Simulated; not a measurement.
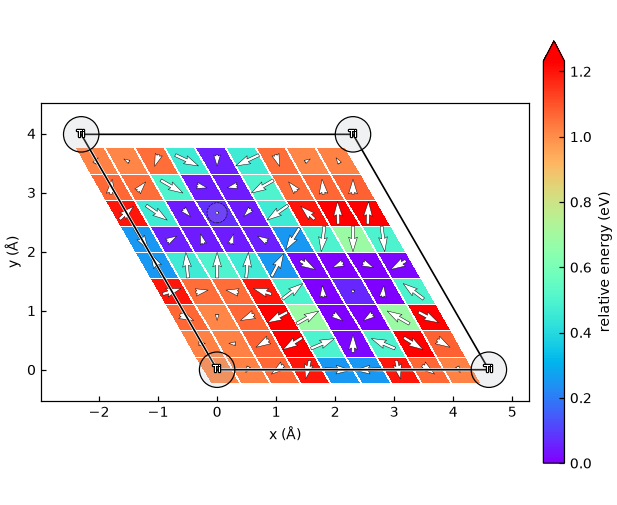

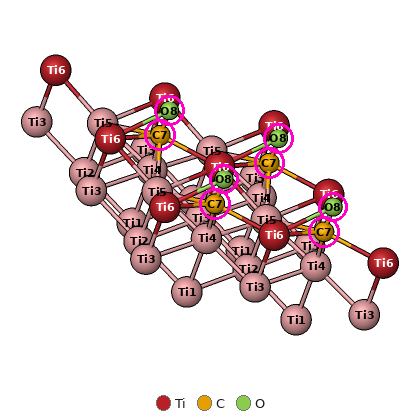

Energy landscape of CO on a Ti(111) slab cut from the Im-3m phase, its upper half relaxed before the scan (6 atoms of substrate and one adsorbate in a 1 × 1 cell). 
- CO is moved over the surface cell; relaxed at each place: the height of the adsorbate's atoms; substrate rigid; the origin of the map has the adsorbate above Ti6.
- Places are given modulo a cell vector. The map is drawn in real space over the plane of the surface.
- Grid: 9 × 9 points; 19 points were computed and 62 follow by symmetry.
- Energies are in eV, from the lowest grid point.
- The relaxed height changes by up to 1.6 Å between neighbouring points. With one adsorbate in each 1 × 1 cell, its nearest image is 4.6 Å away, so neighbouring adsorbates interact. The runs have no spin polarisation; a magnetic state may lie lower.
- Theory: DFT PBE, scalar-relativistic, plane waves, PAW. Settings: cutoff 420 eV, k-mesh 6×6×1, gaussian smearing 0.1 eV, no spin polarisation.

The picture shows one coloured cell a grid point, arrows along the force (downhill), their lengths compressed, labelled circles for the atoms of the top layer and small ones for the second layer, the outline of one cell of the plane, one colour for all values above the top of the scale. The second picture is the structure at the lowest point; rings mark the moved atoms.

What does the map say about the system?

Answer. The lowest grid point is at (5/9, 2/9) of the cell vectors. The highest grid point, (3/9, 1/9) of the cell vectors, lies 1.23 eV above the lowest.

Time for the 19 points that were run: 15 min on 1 thread of AMD EPYC 9R45 (Zen 5), with other jobs on the host.

PAW datasets: the set soft_1.
